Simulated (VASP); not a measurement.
System: wurtzite CdSe, space group P6_3mc, 4 atoms in the cell; a = 4.300 Å, c = 7.020 Å (hexagonal axes). Starting point: LDA, VASP PAW LDA potentials, release 64 (Cd_GW, Se_GW), no spin polarisation, no spin-orbit coupling, 4×4×2 k mesh, 500 eV cutoff, Gaussian smearing of 0.01 eV (VASP 6.6.1). Many-body step: G0W0 with GW iterations 1, cutoff of the response function 120 eV, frequency points 50 and empty bands 335.

In LDA the smallest gap over these k points is 0.44 eV, with direct gaps of 0.44 eV at Γ, 2.51 eV at A and 3.89 eV at M.

### What does G0W0 give?

Over the k points that were corrected, the smallest gap goes from 0.44 eV in LDA (direct at Γ) to 1.19 eV in G0W0 (direct at Γ), a change of +0.75 eV (+171 %). Counted from the valence top, the lowest empty level moves by +0.75 eV at Γ, +0.78 eV at A and +0.76 eV at M; over the 8 points that were corrected the shifts run from +0.71 to +0.88 eV: a spread of 0.17 eV on a mean of 0.78 eV, so one scissor shift describes this level only roughly. At M two empty levels change order: the one that is lowest in LDA moves by +0.80 eV. Down to 2.6 eV under the top, the filled levels drop by about 0.03 eV more for each eV of depth, so the valence band is stretched by about 3 %.

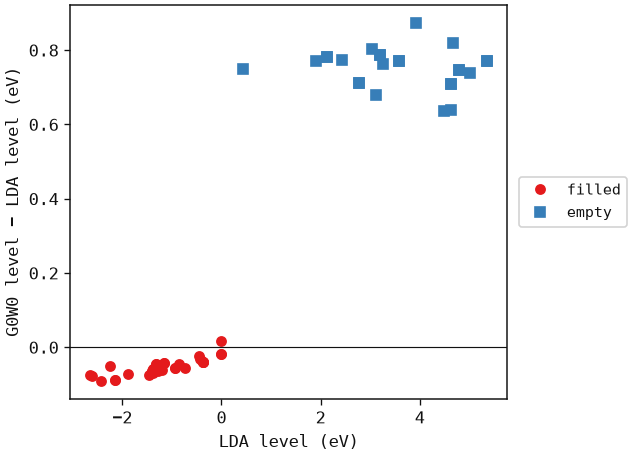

Change of each level from LDA to G0W0 against its LDA energy, both sets counted from their own valence top. Levels over 8 eV under the top or 5 eV above the conduction bottom aren't drawn.

| k point | LDA direct gap (eV) | G0W0 direct gap (eV) |
| --- | --- | --- |
| Γ | 0.44 | 1.19 |
| A | 2.51 | 3.33 |
| M | 3.89 | 4.69 |

The k mesh is coarse (spacing up to 0.45 Å⁻¹), so the values aren't converged. Bands, screening cutoff and mesh are small and nothing is extrapolated, so the quasiparticle values aren't converged. Spin-orbit coupling is left out, which matters for Se.

Timing: the VASP run behind this (4 atoms in its input) took 7.2 min of wall time on 4 MPI ranks of Intel Xeon Platinum 8559C (Emerald Rapids). Launch command: `mpirun -np 4 vasp_std > vasp.out`. The host was shared, so the time is rough.
